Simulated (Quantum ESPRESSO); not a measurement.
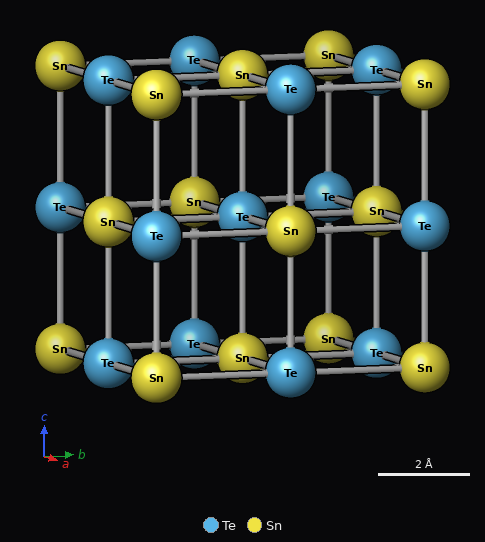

**Figure 1.** The structure (ball-and-stick view of the cell 4 times as large as that of the calculation, set on its symmetry axes, seen slightly off an axis). An atom can appear more than once, as a periodic image. Near neighbours in the periodic cell (some may lie outside the picture): Te has 6 Sn at 3.15 Å; Sn has 6 Te at 3.15 Å.

SnTe: band-structure run (part 1 of 2)

System: SnTe (2 atoms in the cell).
Method: Kohn-Sham DFT of a periodic cell, r2SCAN, SG15 PBE 1.2, no spin polarisation (Quantum ESPRESSO 7.5).

The structure derives from an entry of the Crystallography Open Database.

## Input file
```
&CONTROL
  calculation = 'scf'
  prefix = 'pwscf'
  outdir = './tmp'
  pseudo_dir = './pseudo'
  tprnfor = .true.
  tstress = .true.
  disk_io = 'low'
/
&SYSTEM
  ibrav = 0
  nat = 2
  ntyp = 2
  ecutwfc = 70
  nbnd = 22
  input_dft = 'r2scan'
  occupations = 'smearing'
  smearing = 'fd'
  degauss = 0.00367493
  nosym = .true.
/
&ELECTRONS
  conv_thr = 1d-08
  electron_maxstep = 120
  mixing_beta = 0.5
/
ATOMIC_SPECIES
Te   127.6000 Te_ONCV_PBE-1.2.upf
Sn   118.7100 Sn_ONCV_PBE-1.2.upf
CELL_PARAMETERS angstrom
   0.0000000000    3.1508500000    3.1508500000
   3.1508500000    0.0000000000    3.1508500000
   3.1508500000    3.1508500000    0.0000000000
ATOMIC_POSITIONS crystal
Te     0.5000000000    0.5000000000    0.5000000000
Sn     0.0000000000    0.0000000000    0.0000000000
K_POINTS automatic
5 5 5 0 0 0
```

## File bands.in
```
&CONTROL
  calculation = 'bands'
  prefix = 'pwscf'
  outdir = './tmp'
  pseudo_dir = './pseudo'
  disk_io = 'low'
  verbosity = 'high'
/
&SYSTEM
  ibrav = 0
  nat = 2
  ntyp = 2
  ecutwfc = 70
  nbnd = 22
  input_dft = 'r2scan'
  occupations = 'smearing'
  smearing = 'fd'
  degauss = 0.00367493
  nosym = .true.
/
&ELECTRONS
  conv_thr = 1d-08
  electron_maxstep = 120
  mixing_beta = 0.5
  diago_full_acc = .true.
  startingwfc = 'random'
/
ATOMIC_SPECIES
Te   127.6000 Te_ONCV_PBE-1.2.upf
Sn   118.7100 Sn_ONCV_PBE-1.2.upf
CELL_PARAMETERS angstrom
   0.0000000000    3.1508500000    3.1508500000
   3.1508500000    0.0000000000    3.1508500000
   3.1508500000    3.1508500000    0.0000000000
ATOMIC_POSITIONS crystal
Te     0.5000000000    0.5000000000    0.5000000000
Sn     0.0000000000    0.0000000000    0.0000000000
K_POINTS crystal
60
 0.0000000000  0.0000000000  0.0000000000 1
 0.0625000000  0.0000000000  0.0625000000 1
 0.1250000000  0.0000000000  0.1250000000 1
 0.1875000000  0.0000000000  0.1875000000 1
 0.2500000000  0.0000000000  0.2500000000 1
 0.3125000000  0.0000000000  0.3125000000 1
 0.3750000000  0.0000000000  0.3750000000 1
 0.4375000000  0.0000000000  0.4375000000 1
 0.5000000000  0.0000000000  0.5000000000 1
 0.5000000000  0.0625000000  0.5625000000 1
 0.5000000000  0.1250000000  0.6250000000 1
 0.5000000000  0.1875000000  0.6875000000 1
 0.5000000000  0.2500000000  0.7500000000 1
 0.4375000000  0.3125000000  0.7500000000 1
 0.3750000000  0.3750000000  0.7500000000 1
 0.3375000000  0.3375000000  0.6750000000 1
 0.3000000000  0.3000000000  0.6000000000 1
 0.2625000000  0.2625000000  0.5250000000 1
 0.2250000000  0.2250000000  0.4500000000 1
 0.1875000000  0.1875000000  0.3750000000 1
 0.1500000000  0.1500000000  0.3000000000 1
 0.1125000000  0.1125000000  0.2250000000 1
 0.0750000000  0.0750000000  0.1500000000 1
 0.0375000000  0.0375000000  0.0750000000 1
 0.0000000000  0.0000000000  0.0000000000 1
 0.0625000000  0.0625000000  0.0625000000 1
 0.1250000000  0.1250000000  0.1250000000 1
 0.1875000000  0.1875000000  0.1875000000 1
 0.2500000000  0.2500000000  0.2500000000 1
 0.3125000000  0.3125000000  0.3125000000 1
 0.3750000000  0.3750000000  0.3750000000 1
 0.4375000000  0.4375000000  0.4375000000 1
 0.5000000000  0.5000000000  0.5000000000 1
 0.5250000000  0.4500000000  0.5250000000 1
 0.5500000000  0.4000000000  0.5500000000 1
 0.5750000000  0.3500000000  0.5750000000 1
 0.6000000000  0.3000000000  0.6000000000 1
 0.6250000000  0.2500000000  0.6250000000 1
 0.5833333333  0.2500000000  0.6666666667 1
 0.5416666667  0.2500000000  0.7083333333 1
 0.5000000000  0.2500000000  0.7500000000 1
 0.5000000000  0.2857142857  0.7142857143 1
 0.5000000000  0.3214285714  0.6785714286 1
 0.5000000000  0.3571428571  0.6428571429 1
 0.5000000000  0.3928571429  0.6071428571 1
 0.5000000000  0.4285714286  0.5714285714 1
 0.5000000000  0.4642857143  0.5357142857 1
 0.5000000000  0.5000000000  0.5000000000 1
 0.4821428571  0.4821428571  0.5357142857 1
 0.4642857143  0.4642857143  0.5714285714 1
 0.4464285714  0.4464285714  0.6071428571 1
 0.4285714286  0.4285714286  0.6428571429 1
 0.4107142857  0.4107142857  0.6785714286 1
 0.3928571429  0.3928571429  0.7142857143 1
 0.3750000000  0.3750000000  0.7500000000 1
 0.6250000000  0.2500000000  0.6250000000 1
 0.5937500000  0.1875000000  0.5937500000 1
 0.5625000000  0.1250000000  0.5625000000 1
 0.5312500000  0.0625000000  0.5312500000 1
 0.5000000000  0.0000000000  0.5000000000 1
```

Command:
```bash
OMP_NUM_THREADS=1 mpirun -n 2 pw.x -nk 2 -in pw.in > pw.out
OMP_NUM_THREADS=1 mpirun -n 2 pw.x -nk 2 -in bands.in > bands.out
```

## Output
```
This program is part of the open-source Quantum ESPRESSO suite
     for quantum simulation of materials; please cite
         "P. Giannozzi et al., J. Phys.:Condens. Matter 21 395502 (2009);
         "P. Giannozzi et al., J. Phys.:Condens. Matter 29 465901 (2017);
         "P. Giannozzi et al., J. Chem. Phys. 152 154105 (2020);
          URL
     in publications or presentations arising from this work. More details at

     IMPORTANT: XC functional enforced from input :
     Exchange-correlation= R2SCAN
                           (   0   0   0   0   0 497 498)
     Any further DFT definition will be discarded
     Please, verify this is what you really want

     K-points division:     npool     =       2
     Subspace diagonalization in iterative solution of the eigenvalue problem:
     a serial algorithm will be used

     G-vector sticks info
     --------------------
     sticks:   dense  smooth     PW     G-vecs:    dense   smooth      PW
     Sum        1369    1369    397                33487    33487    5209

     Using Slab Decomposition

     bravais-lattice index     =            0
     lattice parameter (alat)  =       8.4206  a.u.
     unit-cell volume          =     422.1918 (a.u.)^3
     number of atoms/cell      =            2
     number of atomic types    =            2
     number of electrons       =        30.00
     number of Kohn-Sham states=           22
     kinetic-energy cutoff     =      70.0000  Ry
     charge density cutoff     =     280.0000  Ry
     scf convergence threshold =      1.0E-08
     mixing beta               =       0.5000
     number of iterations used =            8  plain     mixing
     Exchange-correlation= R2SCAN
                           (   0   0   0   0   0 497 498)

     celldm(1)=   8.420572  celldm(2)=   0.000000  celldm(3)=   0.000000
     celldm(4)=   0.000000  celldm(5)=   0.000000  celldm(6)=   0.000000

     crystal axes: (cart. coord. in units of alat)
               a(1) = (   0.000000   0.707107   0.707107 )
               a(2) = (   0.707107   0.000000   0.707107 )
               a(3) = (   0.707107   0.707107   0.000000 )

     reciprocal axes: (cart. coord. in units 2 pi/alat)
               b(1) = ( -0.707107  0.707107  0.707107 )
               b(2) = (  0.707107 -0.707107  0.707107 )
               b(3) = (  0.707107  0.707107 -0.707107 )

     PseudoPot. # 1 for Te read from file:
     Te_ONCV_PBE-1.2.upf
     Pseudo is Norm-conserving, Zval = 16.0
     Generated using ONCVPSP code by D. R. Hamann
     Using radial grid of  602 points,  6 beta functions with:
                l(1) =   0
                l(2) =   0
                l(3) =   1
                l(4) =   1
                l(5) =   2
                l(6) =   2

     PseudoPot. # 2 for Sn read from file:
     Sn_ONCV_PBE-1.2.upf
     Pseudo is Norm-conserving, Zval = 14.0
     Generated using ONCVPSP code by D. R. Hamann
     Using radial grid of  602 points,  6 beta functions with:
                l(1) =   0
                l(2) =   0
                l(3) =   1
                l(4) =   1
                l(5) =   2
                l(6) =   2

     atomic species   valence    mass     pseudopotential
     Te               16.00   127.60000     Te( 1.00)
     Sn               14.00   118.71000     Sn( 1.00)

     No symmetry found

   Cartesian axes

     site n.     atom                  positions (alat units)
         1        Te     tau(   1) = (   0.7071068   0.7071068   0.7071068  )
         2        Sn     tau(   2) = (   0.0000000   0.0000000   0.0000000  )

     number of k points=    63  Fermi-Dirac smearing, width (Ry)=  0.0037
                       cart. coord. in units 2pi/alat
        k(    1) = (   0.0000000   0.0000000   0.0000000), wk =   0.0160000
        k(    2) = (   0.1414214   0.1414214  -0.1414214), wk =   0.0320000
        k(    3) = (   0.2828427   0.2828427  -0.2828427), wk =   0.0320000
        k(    4) = (   0.1414214  -0.1414214   0.1414214), wk =   0.0320000
        k(    5) = (   0.2828427  -0.0000000   0.0000000), wk =   0.0320000
        k(    6) = (   0.4242641   0.1414214  -0.1414214), wk =   0.0320000
        k(    7) = (  -0.1414214  -0.4242641   0.4242641), wk =   0.0320000
        k(    8) = (   0.0000000  -0.2828427   0.2828427), wk =   0.0320000
        k(    9) = (   0.2828427  -0.2828427   0.2828427), wk =   0.0320000
        k(   10) = (   0.4242641  -0.1414214   0.1414214), wk =   0.0320000
        k(   11) = (   0.5656854  -0.0000000   0.0000000), wk =   0.0320000
        k(   12) = (   0.0000000  -0.5656854   0.5656854), wk =   0.0320000
        k(   13) = (   0.1414214  -0.4242641   0.4242641), wk =   0.0320000
        k(   14) = (  -0.1414214   0.1414214   0.1414214), wk =   0.0320000
        k(   15) = (  -0.0000000   0.2828427   0.0000000), wk =   0.0320000
        k(   16) = (   0.1414214   0.4242641  -0.1414214), wk =   0.0320000
        k(   17) = (  -0.4242641  -0.1414214   0.4242641), wk =   0.0320000
        k(   18) = (  -0.2828427   0.0000000   0.2828427), wk =   0.0320000
        k(   19) = (   0.0000000  -0.0000000   0.2828427), wk =   0.0320000
        k(   20) = (   0.1414214   0.1414214   0.1414214), wk =   0.0320000
        k(   21) = (   0.2828427   0.2828427   0.0000000), wk =   0.0320000
        k(   22) = (  -0.2828427  -0.2828427   0.5656854), wk =   0.0320000
        k(   23) = (  -0.1414214  -0.1414214   0.4242641), wk =   0.0320000
        k(   24) = (   0.1414214  -0.1414214   0.4242641), wk =   0.0320000
        k(   25) = (   0.2828427  -0.0000000   0.2828427), wk =   0.0320000
        k(   26) = (   0.4242641   0.1414214   0.1414214), wk =   0.0320000
        k(   27) = (  -0.1414214  -0.4242641   0.7071068), wk =   0.0320000
        k(   28) = (   0.0000000  -0.2828427   0.5656854), wk =   0.0320000
        k(   29) = (  -0.4242641   0.4242641  -0.1414214), wk =   0.0320000
        k(   30) = (  -0.2828427   0.5656854  -0.2828427), wk =   0.0320000
        k(   31) = (  -0.1414214   0.7071068  -0.4242641), wk =   0.0320000
        k(   32) = (  -0.7071068   0.1414214   0.1414214), wk =   0.0320000
        k(   33) = (  -0.5656854   0.2828427  -0.0000000), wk =   0.0320000
        k(   34) = (  -0.2828427   0.2828427   0.0000000), wk =   0.0320000
        k(   35) = (  -0.1414214   0.4242641  -0.1414214), wk =   0.0320000
        k(   36) = (   0.0000000   0.5656854  -0.2828427), wk =   0.0320000
        k(   37) = (  -0.5656854  -0.0000000   0.2828427), wk =   0.0320000
        k(   38) = (  -0.4242641   0.1414214   0.1414214), wk =   0.0320000
        k(   39) = (  -0.2828427   0.2828427   0.2828427), wk =   0.0320000
        k(   40) = (  -0.1414214   0.4242641   0.1414214), wk =   0.0320000
        k(   41) = (  -0.0000000   0.5656854   0.0000000), wk =   0.0320000
        k(   42) = (  -0.5656854   0.0000000   0.5656854), wk =   0.0320000
        k(   43) = (  -0.4242641   0.1414214   0.4242641), wk =   0.0320000
        k(   44) = (  -0.1414214   0.1414214   0.4242641), wk =   0.0320000
        k(   45) = (   0.0000000   0.2828427   0.2828427), wk =   0.0320000
        k(   46) = (   0.1414214   0.4242641   0.1414214), wk =   0.0320000
        k(   47) = (  -0.4242641  -0.1414214   0.7071068), wk =   0.0320000
        k(   48) = (  -0.2828427   0.0000000   0.5656854), wk =   0.0320000
        k(   49) = (   0.0000000  -0.0000000   0.5656854), wk =   0.0320000
        k(   50) = (   0.1414214   0.1414214   0.4242641), wk =   0.0320000
        k(   51) = (   0.2828427   0.2828427   0.2828427), wk =   0.0320000
        k(   52) = (  -0.2828427  -0.2828427   0.8485281), wk =   0.0320000
        k(   53) = (  -0.1414214  -0.1414214   0.7071068), wk =   0.0320000
        k(   54) = (  -0.5656854   0.5656854  -0.0000000), wk =   0.0320000
        k(   55) = (  -0.4242641   0.7071068  -0.1414214), wk =   0.0320000
        k(   56) = (  -0.2828427   0.8485281  -0.2828427), wk =   0.0320000
        k(   57) = (  -0.8485281   0.2828427   0.2828427), wk =   0.0320000
        k(   58) = (  -0.7071068   0.4242641   0.1414214), wk =   0.0320000
        k(   59) = (  -0.4242641   0.4242641   0.1414214), wk =   0.0320000
        k(   60) = (  -0.2828427   0.5656854   0.0000000), wk =   0.0320000
        k(   61) = (  -0.1414214   0.7071068  -0.1414214), wk =   0.0320000
        k(   62) = (  -0.7071068   0.1414214   0.4242641), wk =   0.0320000
        k(   63) = (  -0.5656854   0.2828427   0.2828427), wk =   0.0320000

     Dense  grid:    33487 G-vectors     FFT dimensions: (  45,  45,  45)

     WARNING: libxc functional with ID  497 depends
      on external parameters: check the user_guide of
      QE if you need to modify them or to check their
      default values.

     WARNING: libxc functional with ID  498 depends
      on external parameters: check the user_guide of
      QE if you need to modify them or to check their
      default values.

     Initial potential from superposition of free atoms

     starting charge      29.8745, renormalised to      30.0000
     Starting wfcs are random

     Self-consistent Calculation

     iteration #  1     ecut=    70.00 Ry     beta= 0.50
     Davidson diagonalization with overlap
     ethr =  1.00E-02,  avg # of iterations =  8.6

     total energy              =    -293.68882749 Ry
     estimated scf accuracy    <      58.34320767 Ry

     iteration #  2     ecut=    70.00 Ry     beta= 0.50
     Davidson diagonalization with overlap
     ethr =  1.00E-02,  avg # of iterations =  1.0

     total energy              =    -293.89241811 Ry
     estimated scf accuracy    <      16.97258507 Ry

     iteration #  3     ecut=    70.00 Ry     beta= 0.50
     Davidson diagonalization with overlap
     ethr =  1.00E-02,  avg # of iterations =  1.0

     total energy              =    -293.90159955 Ry
     estimated scf accuracy    <       0.07271439 Ry

     iteration #  4     ecut=    70.00 Ry     beta= 0.50
     Davidson diagonalization with overlap
     ethr =  2.42E-04,  avg # of iterations =  2.3

     total energy              =    -293.90231707 Ry
     estimated scf accuracy    <       0.00116199 Ry

     iteration #  5     ecut=    70.00 Ry     beta= 0.50
     Davidson diagonalization with overlap
     ethr =  3.87E-06,  avg # of iterations =  6.6

     total energy              =    -293.90240013 Ry
     estimated scf accuracy    <       0.00010925 Ry

     iteration #  6     ecut=    70.00 Ry     beta= 0.50
     Davidson diagonalization with overlap
     ethr =  3.64E-07,  avg # of iterations =  1.3

     total energy              =    -293.90240328 Ry
     estimated scf accuracy    <       0.00002883 Ry

     iteration #  7     ecut=    70.00 Ry     beta= 0.50
     Davidson diagonalization with overlap
     ethr =  9.61E-08,  avg # of iterations =  1.0

     total energy              =    -293.90240389 Ry
     estimated scf accuracy    <       0.00000188 Ry

     iteration #  8     ecut=    70.00 Ry     beta= 0.50
     Davidson diagonalization with overlap
     ethr =  6.28E-09,  avg # of iterations =  1.5

     total energy              =    -293.90240394 Ry
     estimated scf accuracy    <       0.00000038 Ry

     iteration #  9     ecut=    70.00 Ry     beta= 0.50
     Davidson diagonalization with overlap
     ethr =  1.27E-09,  avg # of iterations =  1.1

     total energy              =    -293.90240395 Ry
     estimated scf accuracy    <       0.00000003 Ry

     iteration # 10     ecut=    70.00 Ry     beta= 0.50
     Davidson diagonalization with overlap
     ethr =  9.40E-11,  avg # of iterations =  1.7

     End of self-consistent calculation

          k = 0.0000 0.0000 0.0000 (  4279 PWs)   bands (ev):

   -25.8311 -25.8311 -25.8218 -25.8218 -25.8218 -11.0055 -11.0055 -10.9986
   -10.9986 -10.9986  -2.6787   5.6922   8.4605   8.4605   8.4605  14.2918
    14.2918  14.2918  16.2582  16.2582  16.2582  18.3817

          k = 0.1414 0.1414-0.1414 (  4164 PWs)   bands (ev):

   -25.8310 -25.8310 -25.8217 -25.8215 -25.8215 -11.0083 -11.0083 -10.9980
   -10.9960 -10.9960  -2.3426   4.2175   8.5467   8.5467   9.4391  12.9503
    12.9503  13.0034  16.2875  17.0815  17.0815  20.6502

          k = 0.2828 0.2828-0.2828 (  4179 PWs)   bands (ev):

   -25.8308 -25.8308 -25.8214 -25.8210 -25.8210 -11.0133 -11.0133 -10.9972
   -10.9914 -10.9914  -1.5727   2.3429   8.7963   8.7963  10.4088  11.4554
    11.4844  11.4844  18.1024  19.3243  19.3243  21.4062

          k = 0.1414-0.1414 0.1414 (  4164 PWs)   bands (ev):

   -25.8310 -25.8310 -25.8217 -25.8215 -25.8215 -11.0083 -11.0083 -10.9980
   -10.9960 -10.9960  -2.3426   4.2175   8.5467   8.5467   9.4391  12.9503
    12.9503  13.0034  16.2875  17.0815  17.0815  20.6502

          k = 0.2828-0.0000 0.0000 (  4164 PWs)   bands (ev):

   -25.8311 -25.8309 -25.8220 -25.8212 -25.8212 -11.0141 -11.0036 -11.0001
   -10.9944 -10.9944  -2.2333   4.3210   7.8098   7.8098   9.5877  11.9962
    14.6133  14.6133  14.7734  18.2794  18.2794  18.9788

          k = 0.4243 0.1414-0.1414 (  4146 PWs)   bands (ev):

   -25.8312 -25.8307 -25.8218 -25.8208 -25.8207 -11.0198 -11.0062 -10.9991
   -10.9916 -10.9901  -1.5996   3.0534   7.5109   7.6557   8.3927  13.2358
    13.6930  13.9966  15.3233  20.0736  20.4302  21.1130

          k =-0.1414-0.4243 0.4243 (  4177 PWs)   bands (ev):

   -25.8310 -25.8307 -25.8213 -25.8209 -25.8207 -11.0178 -11.0114 -10.9954
   -10.9921 -10.9901  -1.2368   2.3390   6.7327   8.2287   9.1352  12.2510
    12.4873  14.6333  17.7301  18.4947  19.3109  22.1660

          k = 0.0000-0.2828 0.2828 (  4181 PWs)   bands (ev):

   -25.8309 -25.8309 -25.8215 -25.8212 -25.8211 -11.0123 -11.0108 -10.9968
   -10.9941 -10.9926  -1.8465   3.2334   7.0813   9.0180  10.3349  11.4942
    11.5572  14.7765  16.6505  17.3700  19.6804  20.1824

          k = 0.2828-0.2828 0.2828 (  4179 PWs)   bands (ev):
```

The r2SCAN band structure behind this (2 atoms in its input) took 4 min of wall time on 2 MPI ranks of Arm Neoverse V2. The host was shared with other jobs, which can slow a run.
